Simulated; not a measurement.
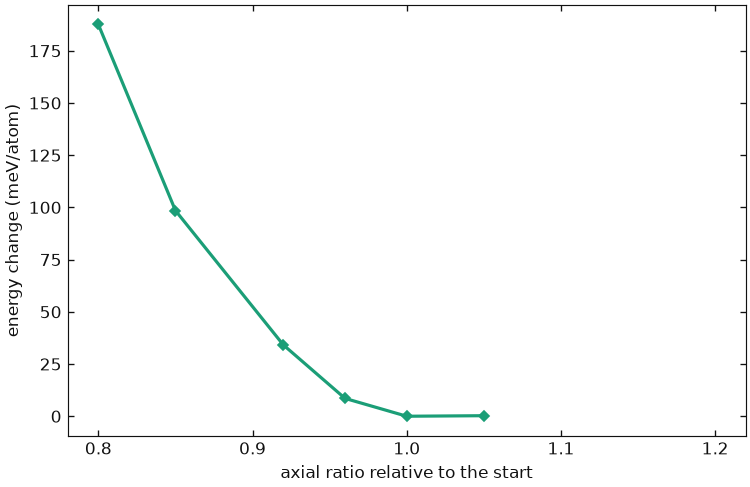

The picture above shows the energy change against relative axial ratio for HgTe, space group I-4m2 (No. 119).

The given structure:
```yaml
crystal:
  lattice:
    - [-3.04560, 3.04560, 1.55941]
    - [3.04560, -3.04560, 1.55941]
    - [3.04560, 3.04560, -1.55941]
  atoms:
    - { symbol: Hg, position: [0.25000, 0.75000, 0.50000] }
    - { symbol: Te, position: [0.00000, 0.00000, 0.00000] }
```

How it was computed, with an electronic-structure code: deformation of a crystal at fixed volume, lengths along the axis scaled against those across it, fractional coordinates fixed, by plane-wave density functional theory with PAW datasets, free energies less that of the undisturbed cell; scalar-relativistic. Level: LDA, no spin polarisation.

| setting | value |
| --- | --- |
| wave cutoff | 420 eV |
| k mesh | 18×18×18 |
| occupations | Gaussian |
| smearing width | 0.15 eV |
| k shift | (0, 0, 0) (mesh steps) |
| start | as given |
| path | tetragonal |
| axis direction | (0, 0, 1) (Cartesian unit vector) |

The points at relative axial ratio 1.10 and 1.20 are left out of the plot. What values does the calculation give there?

```csv
axial ratio relative to the start,energy change (meV/atom)
1.10,1
1.20,13
```

Caveats: reference crystal is not relaxed; the atomic fractions, and in a volume scan the shape, are frozen while scaling, which makes layered, chain and framework solids too stiff.

Run times: 8 of the runs behind this (LDA single point; inputs of 2 atoms) needed 81 s to 2.4 min of wall time each (median 99 s), on one thread of Intel Xeon at 2.5 GHz (Skylake/Cascade Lake). Launch command: `dft run input.yaml --threads 1 --pin off --max-ram 2560MiB --backend cpu --events-out ev --progress --plain --runs-dir out`. The hosts were shared, so the times are rough. The program was a development build.
